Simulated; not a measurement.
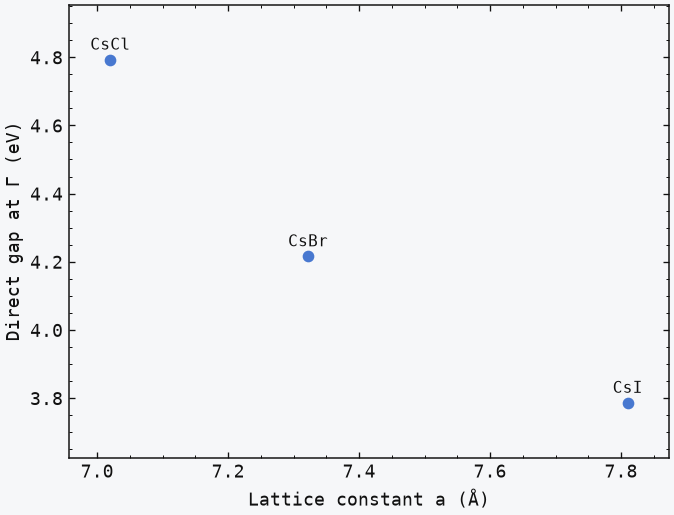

Direct gap at Γ, for three rocksalt crystals against the lattice constant, each in its database cell. All by LAPW with PBEsol, without spin-orbit coupling, no moments; potentials: all-electron LAPW.

How does the value at Γ change from Cl to I?

Answer. CsCl 4.79, CsBr 4.22 and CsI 3.79 eV: it falls at each step to the heavier element.

| compound | a (Å) | k mesh | Γ (eV) |
| --- | --- | --- | --- |
| CsCl | 7.020 | 8×8×8 | 4.79 |
| CsBr | 7.322 | 6×6×6 | 4.22 |
| CsI | 7.810 | 6×6×6 | 3.79 |

LDA, GGA and most meta-GGA functionals understate gaps. Spin-orbit coupling is left out, which matters for Cs, I and Br. The usual form of CsCl is CsCl-type. The usual form of CsBr is CsCl-type. The usual form of CsI is CsCl-type.

Timing: 3 timed runs behind this (inputs of 2 atoms) needed 3.6 to 4.9 s of wall time each, on one thread of Arm Neoverse V1 or Arm Neoverse V2 (where recorded). Some hosts were shared, so the times are rough. The program was a development build.
